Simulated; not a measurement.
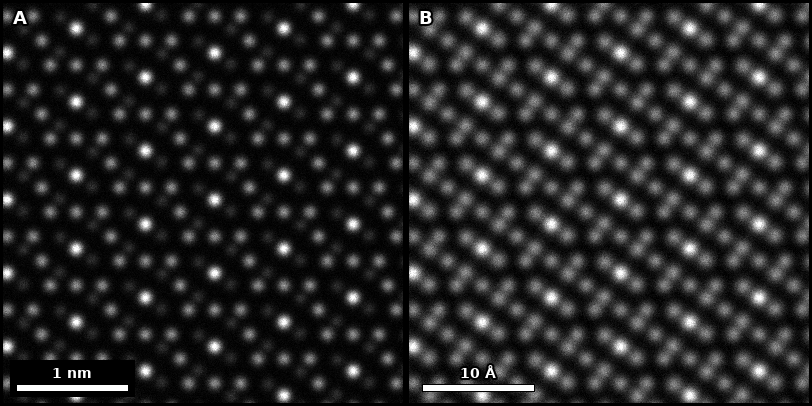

Two simulated images of the same area of CdIn$_{2}$S$_{4}$ (Fd-3m, No. 227) along [110], with a probe of 0.91 Å. One is incoherent Z contrast (Z^1.7 per atom), the other the projected potential of neutral atoms blurred by the probe (iDPC-like, thin sample). Brightness is counted from the darkest point of the image. Shot noise was added. Structure used: coordinates from a relaxation with the program, DFT, PBEsol, plane waves, PAW.

### Which panel is which, and how can one tell?

A is the Z-contrast image and B the potential image. The columns of 2 S per repeat reach about 15 % of the brightest peak (2 In) in A but about 49 % in B, mainly since the potential grows much more slowly with atomic number.

The PBEsol relaxation behind this (14 atoms in its input) took 27 s of wall time on 4 threads of Arm Neoverse V1, with a peak memory of 1.1 GiB. The host was shared, so the time is rough. The program was a development build.
